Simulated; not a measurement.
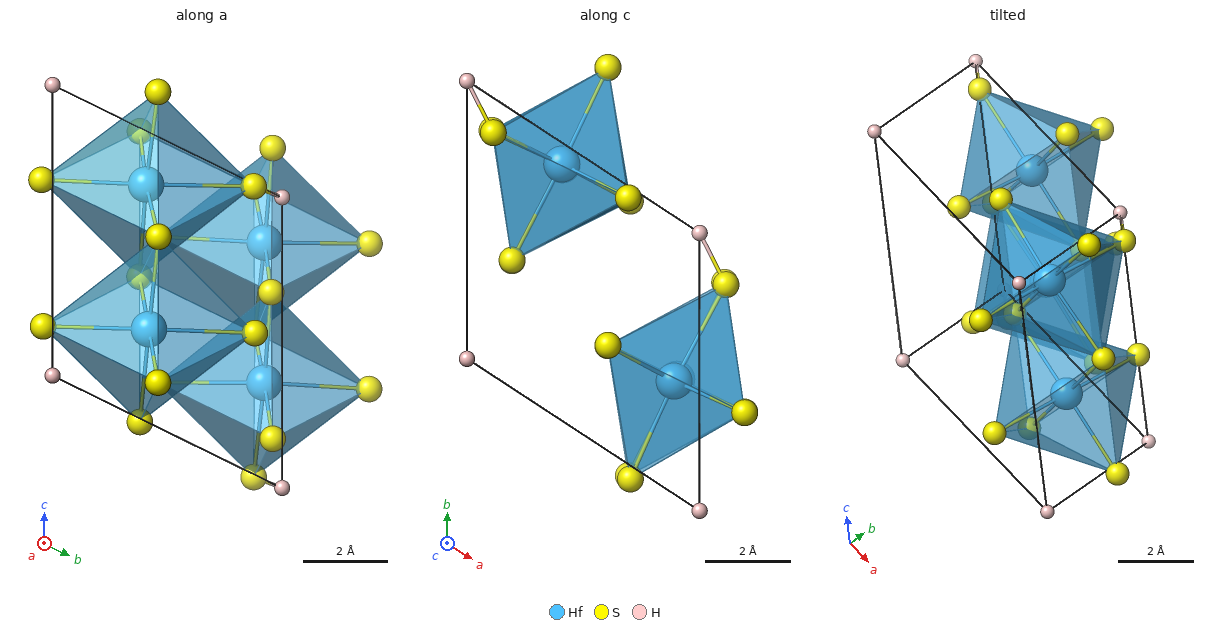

We look at a polyhedral model of the crystal along the a axis, along the c axis and slightly off an axis. One simulation cell is outlined, and atoms on its boundary appear in each equivalent place. Some neighbours outside the box are added. Cell: a = 6.804 Å, b = 6.804 Å, c = 7.212 Å, α = 105.36°, β = 105.36°, γ = 116.00°.

What is this?

The formula is Hf$_{4}$HS$_{8}$. With Z = 1, the cell contains 4 Hf, 1 H, 8 S. The polyhedra are HfS6 octahedra; they share edges. About every Hf there are six S in an octahedral arrangement at about 2.5 to 2.6 Å. The coordination shell of H holds one S at about 1.4 Å. Some metal-metal contacts may not be counted. The contacts within bonding distance build Hf4HS8 layers parallel to (1-10).

Provenance: a structure listed in the Materials Project, repeated into a supercell with a point defect put in. Later steps of the study changed the cell or its atoms. It went into a calculation with the program.

Cost: a run of the PBE+D3(BJ) path search behind this (13 atoms in its input) took 3.6 min of wall time on 4 threads of Intel Xeon Platinum 8488C (Sapphire Rapids), with a peak memory of 2.1 GiB. The host was shared, and the program was a development build.
